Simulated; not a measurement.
## TiSi: one change and its effect

System: TiSi (Cmmm, 2 atoms in the cell).
Method of run A: DFT PBEsol, scalar-relativistic, plane waves, PAW, no spin polarisation.

The structure derives from a Materials Project entry. Text and figures count atoms from 1; the logs count them from 0 in places.

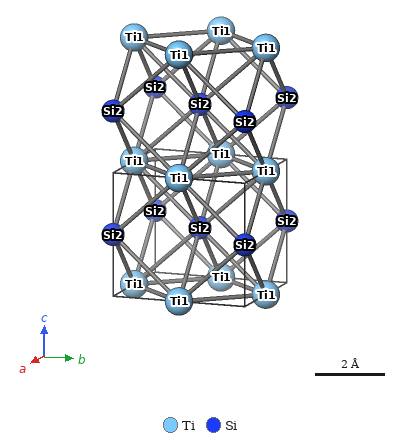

Figure 1. The structure as given in the input (ball-and-stick view of the cell 2 times as large as that of the calculation, set on its symmetry axes, repeated 1 × 1 × 2, seen slightly off an axis; atoms are numbered from 1 in the order of the input). An atom can appear more than once, as a periodic image.

**Input file, run A**
```yaml
crystal:
  lattice:
    - [1.76169266, -2.05409528, 0.0]
    - [1.76169266, 2.05409528, 0.0]
    - [0.0, 0.0, 3.68981598]
  atoms:
    - { symbol: Ti, position: [0.5, 0.5, 0.0] }
    - { symbol: Si, position: [0.0, 0.0, 0.5] }
basis:
  ecutwfc: 420
kpoints:
  mp_grid: { grid: [18, 18, 12] }
hamiltonian:
  xc: pbesol
scf:
  occupations: { method: gaussian, width: 0.15 }
output:
  forces: true
  stress: true
  eigenvalues: true
```

Command:
```bash
dft run input.yaml --threads 1 --pin off --max-ram 2560MiB --backend cpu --events-out ev --progress --plain --runs-dir out
```

Hardware: 1 thread of AMD EPYC (Zen 3), 32 GiB of memory available, shared host.

**Output, shortened to warnings, some set-up lines, iterations and results (run A)**
```
Basis set: ecut = 420 eV, 535 PW (Γ), exchange–correlation on 40×40×50 points (8 copies of the dense FFT grid, shifted against one another)
Symmetry: 8 space group operations
k-points: 637 of 3888
Initial density: superposition of atomic densities (neutral atoms: chi_scale 0, normalization atom), corrected by the library's trained network
[...]
SCF iter   1: F=—  HF=-3096.592783 eV  |F-HF|=—  |Δ(HF+E_count)|=         —  Δρ=6.53e-3  dr2=7.37e-3  ethr=1.77e-3  ⟨swp⟩=5.0  Hψ=40730  notcnv=0
SCF iter   2: F=—  HF=-3096.590523 eV  |F-HF|=—  |Δ(HF+E_count)|=   2.26e-3  Δρ=3.17e-3  dr2=1.96e-3  ethr=4.61e-5  ⟨swp⟩=1.5  Hψ=14343  notcnv=0
SCF iter   3: F=—  HF=-3096.589905 eV  |F-HF|=—  |Δ(HF+E_count)|=   6.18e-4  Δρ=3.19e-4  dr2=1.42e-5  ethr=1.22e-5  ⟨swp⟩=3.0  Hψ=12966  notcnv=0
SCF iter   4: F=—  HF=-3096.589870 eV  |F-HF|=—  |Δ(HF+E_count)|=   3.52e-5  Δρ=6.82e-5  dr2=1.92e-6  ethr=8.89e-8  ⟨swp⟩=2.2  Hψ=10982  notcnv=0
SCF iter   5: F=-3096.589869 eV  HF=-3096.589869 eV  |F-HF|=8.84e-10  |Δ(HF+E_count)|=   4.79e-7  Δρ=1.41e-5  dr2=3.23e-8  ethr=1.20e-8  ⟨swp⟩=2.0  Hψ=10220  notcnv=0
SCF iter   6: F=-3096.589869 eV  HF=-3096.589869 eV  |F-HF|=2.42e-10  |Δ(HF+E_count)|=   9.14e-9  Δρ=2.55e-6  dr2=1.37e-9  ethr=2.02e-10  ⟨swp⟩=2.0  Hψ=24418  notcnv=0
SCF 1 converged in 6 iterations: F = -3096.589869 eV  dr2 = 1.37e-9
SCF converged after 6 iterations
Free energy (F): -3096.589869 eV
Harris-Foulkes:  -3096.589869 eV  (|F-HF|=2.42e-10)
Internal energy: -3096.577815 eV  (E = F + TS)
E sigma→0 (E₀):  -3096.583842 eV
Entropy (-TS):   -0.012055 eV (-6.027 meV/atom)
Fermi energy:    14.726551 eV
--- Per-component energies (eV) ---
  E_band       = -105.459874
  E_kinetic    = 321.306769
  E_local      = -910.870551  (includes V_loc(G=0)·N_el)
  E_nonlocal   = 35.752106
  E_hartree    = 398.174282
  E_xc         = -155.298868
  E_vxc        = -173.511658  (∫ρ·V_xc dr)
  E_paw        = -1522.371936  (= ΣΔE_a)
  E_vpaw       = -174.483889  (= ΣTr[D̂ρ^β])
  E_aug_tail   = 0.000115  (compensation charges beyond the density's cutoff)
  E_ewald      = -1263.440677
  E_core_change = 0.170945  (= ΣΔE_core)
  E_smearing   = -0.012055  (= −TS)
  E_closure    = -0.000000  (closes the sum)
  Σ components = -3096.589869   (vs F -3096.589869, Δ=0.00e0)
--- Forces (eV/Å), atoms counted from 1 ---
  atom   1  Ti     0.00000000     0.00000000     0.00000000
  atom   2  Si     0.00000000     0.00000000     0.00000000
  max |Σ_I F_I| component: 1.97e-31 eV/Å
--- Stress (GPa, compression-positive) ---
       10.468249       0.000000       0.000000
        0.000000       7.092711       0.000000
        0.000000       0.000000      12.318577
  P = ⅓ Tr σ = 9.9598 GPa (99.598 kbar)
```

For run B the input was changed thus:
```diff
-    - [0.0, 0.0, 3.68981598]
+    - [0.0, 0.0, 3.86099301]
```

How does run B compare with run A?

With the same functional and potentials, run B lies 20.0 meV per atom lower. The pressure goes from 9.96 to 1.38 GPa. The volume per atom goes from 13.35 to 13.97 Å³. The number of SCF iterations is the same. The plane waves at Γ go from 535 to 547.

**Output, shortened to warnings, some set-up lines, iterations and results (run B)**
```
Basis set: ecut = 420 eV, 547 PW (Γ), exchange–correlation on 40×40×54 points (8 copies of the dense FFT grid, shifted against one another)
Symmetry: 8 space group operations
k-points: 637 of 3888
Initial density: superposition of atomic densities (neutral atoms: chi_scale 0, normalization atom), corrected by the library's trained network
[...]
SCF iter   1: F=—  HF=-3096.633332 eV  |F-HF|=—  |Δ(HF+E_count)|=         —  Δρ=7.33e-3  dr2=9.84e-3  ethr=1.77e-3  ⟨swp⟩=5.0  Hψ=40673  notcnv=0
SCF iter   2: F=—  HF=-3096.630557 eV  |F-HF|=—  |Δ(HF+E_count)|=   2.78e-3  Δρ=3.50e-3  dr2=2.27e-3  ethr=6.15e-5  ⟨swp⟩=1.1  Hψ=13034  notcnv=0
SCF iter   3: F=—  HF=-3096.629926 eV  |F-HF|=—  |Δ(HF+E_count)|=   6.31e-4  Δρ=2.97e-4  dr2=1.25e-5  ethr=1.42e-5  ⟨swp⟩=3.0  Hψ=12936  notcnv=0
SCF iter   4: F=—  HF=-3096.629892 eV  |F-HF|=—  |Δ(HF+E_count)|=   3.39e-5  Δρ=3.39e-5  dr2=1.90e-7  ethr=7.78e-8  ⟨swp⟩=2.1  Hψ=11807  notcnv=0
SCF iter   5: F=-3096.629892 eV  HF=-3096.629892 eV  |F-HF|=2.60e-8  |Δ(HF+E_count)|=   1.01e-9  Δρ=7.92e-6  dr2=3.26e-8  ethr=1.19e-9  ⟨swp⟩=2.1  Hψ=12727  notcnv=0
SCF iter   6: F=-3096.629892 eV  HF=-3096.629892 eV  |F-HF|=5.45e-10  |Δ(HF+E_count)|=   6.13e-9  Δρ=2.12e-6  dr2=1.02e-9  ethr=2.04e-10  ⟨swp⟩=2.1  Hψ=24223  notcnv=0
SCF 1 converged in 6 iterations: F = -3096.629892 eV  dr2 = 1.02e-9
SCF converged after 6 iterations
Free energy (F): -3096.629892 eV
Harris-Foulkes:  -3096.629892 eV  (|F-HF|=5.45e-10)
Internal energy: -3096.618058 eV  (E = F + TS)
E sigma→0 (E₀):  -3096.623975 eV
Entropy (-TS):   -0.011834 eV (-5.917 meV/atom)
Fermi energy:    14.017472 eV
--- Per-component energies (eV) ---
  E_band       = -116.868851
  E_kinetic    = 318.832024
  E_local      = -945.063630  (includes V_loc(G=0)·N_el)
  E_nonlocal   = 35.394537
  E_hartree    = 410.186101
  E_xc         = -154.349859
  E_vxc        = -172.275057  (∫ρ·V_xc dr)
  E_paw        = -1522.103968  (= ΣΔE_a)
  E_vpaw       = -174.128206  (= ΣTr[D̂ρ^β])
  E_aug_tail   = 0.000120  (compensation charges beyond the density's cutoff)
  E_ewald      = -1239.684327
  E_core_change = 0.170945  (= ΣΔE_core)
  E_smearing   = -0.011834  (= −TS)
  E_closure    = 0.000000  (closes the sum)
  Σ components = -3096.629892   (vs F -3096.629892, Δ=0.00e0)
--- Forces (eV/Å), atoms counted from 1 ---
  atom   1  Ti     0.00000000     0.00000000     0.00000000
  atom   2  Si    -0.00000000     0.00000000     0.00000000
  max |Σ_I F_I| component: 1.25e-29 eV/Å
--- Stress (GPa, compression-positive) ---
        3.735915      -0.000000       0.000000
       -0.000000       1.819550       0.000000
        0.000000       0.000000      -1.424061
  P = ⅓ Tr σ = 1.3771 GPa (13.771 kbar)
```

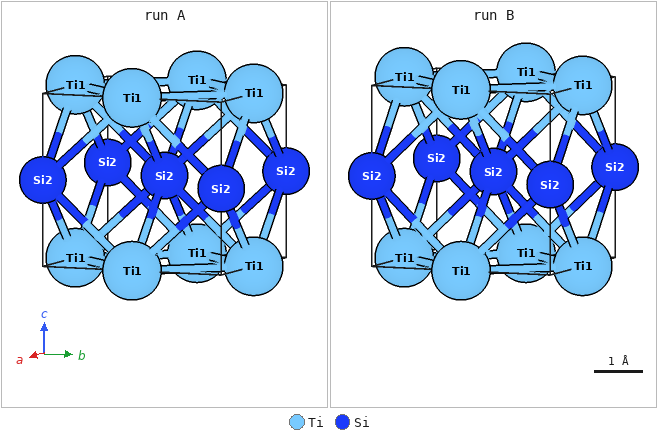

Figure 2. The two input geometries at one scale (ball-and-stick view of the cell 2 times as large as that of the calculation, set on its symmetry axes, seen slightly off an axis). The atoms keep their places relative to the cell (all moves are under 0.005 Å). The drawn cell changes as follows: a stays at 3.523 Å, b stays at 4.108 Å, c 3.690 → 3.861 Å (+4.6 %); the volume changes by +4.6 %. Among the contacts that change: Ti1–Si2 2.551 → 2.613 Å.

**The two runs side by side**

| quantity | run A | run B |
| --- | --- | --- |
| outcome | converged | converged |
| free energy per atom (eV) | −1548.2949 | −1548.3149 |
| energy per atom, smearing taken to zero (eV) | −1548.2919 | −1548.3120 |
| gap on the mesh (eV) | 0.00 | 0.00 |
| pressure (GPa) | 9.96 | 1.38 |
| volume per atom (Å³) | 13.35 | 13.97 |
| largest force (eV/Å) | 0.000 | 0.000 |
| SCF iterations | 6 | 6 |
| irreducible k-points | 637 | 637 |
| plane waves at Γ | 535 | 547 |
| wall time (shared host) | 20 s | 17 s |

For run A: The cell is under a pressure of 10.0 GPa at this level, so it is not at its volume of zero pressure.
